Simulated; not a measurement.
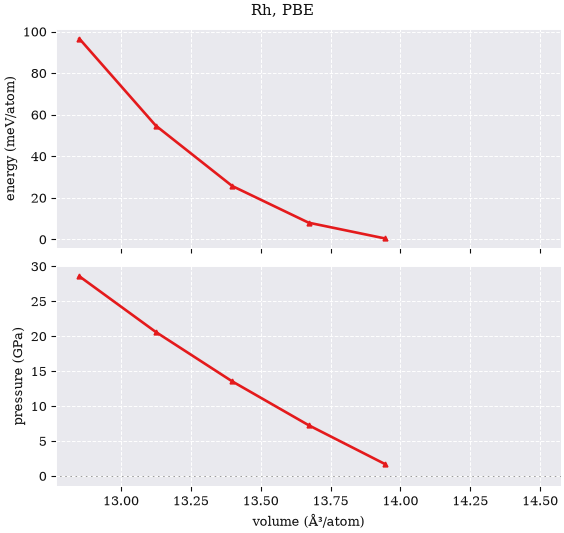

The picture above shows the energy and pressure against volume for Rh, space group Fm-3m (No. 225).

Cell as given: a = 2.684 Å, b = 2.684 Å, c = 2.684 Å, α = 60.00°, β = 60.00°, γ = 60.00°; 1 atom.

Method: plane-wave DFT, no spin polarisation; energies at scaled volumes of the given cell, shape and fractions fixed, counted from the fit's minimum, third-order Birch-Murnaghan fit. Level: PBE.

```csv
setting,value
k mesh,12×12×12
occupations,Fermi–Dirac
smearing width,0.05 eV
potentials,built-in PAW
wave cutoff,420 eV
density cutoff,1680 eV
```

The points at volume 14.22 Å³/atom and 14.49 Å³/atom are left out of the plot. What values does the calculation give there?

```json
{"volume (Å³/atom)": "14.22", "energy (meV/atom)": "1.84", "pressure (GPa)": "-3.21"}
{"volume (Å³/atom)": "14.49", "energy (meV/atom)": "11.13", "pressure (GPa)": "-7.57"}
```

Run time: the PBE equation of state behind this took 4.7 s on 2 threads of AMD EPYC 7R43 (Zen 3). The host was shared with other jobs. The program was a development build.
